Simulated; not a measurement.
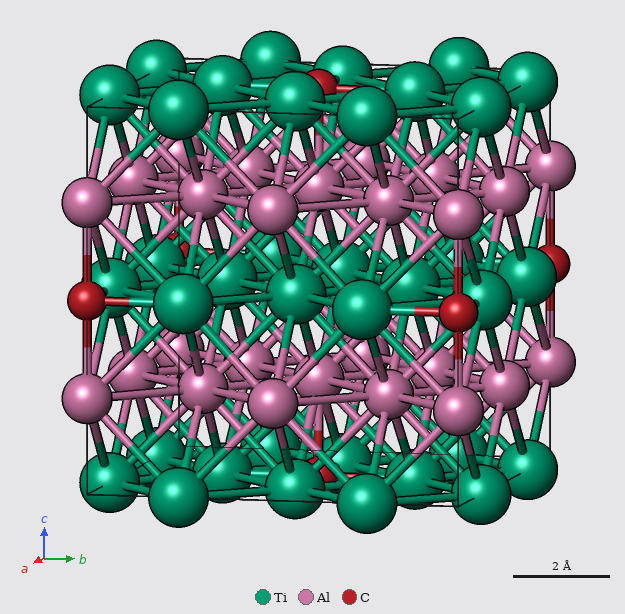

Crystal structure, ball-and-stick style, seen slightly off an axis. One drawn cell (a repeat of the simulation cell) is framed, with atoms on its boundary repeated. Cell: a = 7.981 Å, b = 7.981 Å, c = 8.157 Å, α = 90.00°, β = 90.00°, γ = 90.00°.

Summary of the structure:

- Chemical formula Ti₈Al₈C.
- Within 0.01 Å the space group is I4/mmm (No. 139), body-centred tetragonal.
- Cell content 16 Ti, 16 Al, 2 C; Z = 2.

The initial geometry was a structure listed in the Materials Project, repeated into a supercell with a point defect put in. Later steps of the study changed the cell or its atoms. The program was used for an electronic-structure calculation on it.

Run time: a run of the PBE path search behind this (17 atoms in its input) took 5.9 min on 4 threads of Intel Xeon 6975P-C (Granite Rapids), with a peak memory of 3.1 GiB. The host was shared, and the program was a development build.
